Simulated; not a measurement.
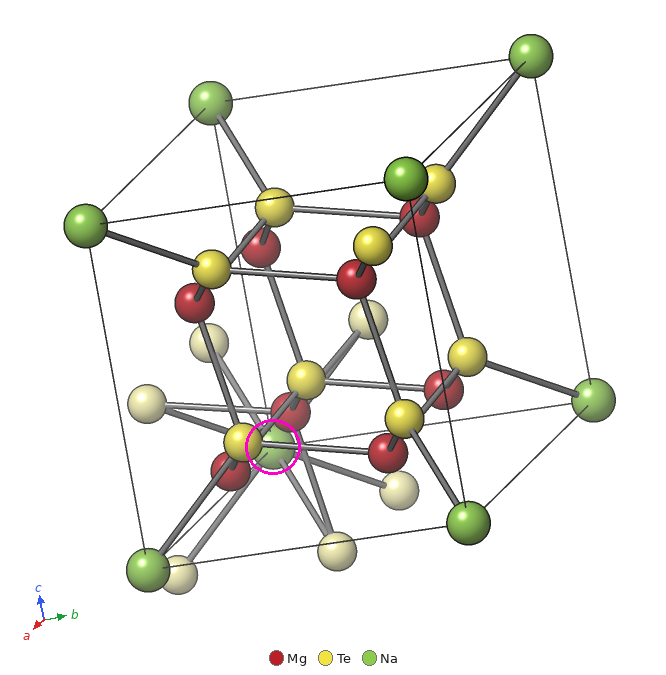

Structure drawing (ball-and-stick), viewed slightly off an axis. One simulation cell is framed, with atoms on its boundary repeated. The neighbours of the ringed atom that lie outside the box are added in fainter colours.

The composition is NaMg8Te8.

Describe the environment of the Mg atoms.

Answer. Four Te in a tetrahedral arrangement.

What is the topology of the bonding, in broad terms?

Answer. The bonds build a three-dimensional framework.

The initial geometry was a structure listed in the Materials Project, repeated into a supercell with a point defect put in. Later steps of the study changed the cell or its atoms. The atoms were relaxed in a fixed cell with the program, DFT PBE, scalar-relativistic, plane waves, PAW.

Timing: the PBE relaxation behind this (17 atoms in its input) took 76 s of wall time on 4 threads of Intel Xeon at 2.7 GHz, with a peak memory of 1.8 GiB. The host was shared, so the time is rough. The program was a development build.
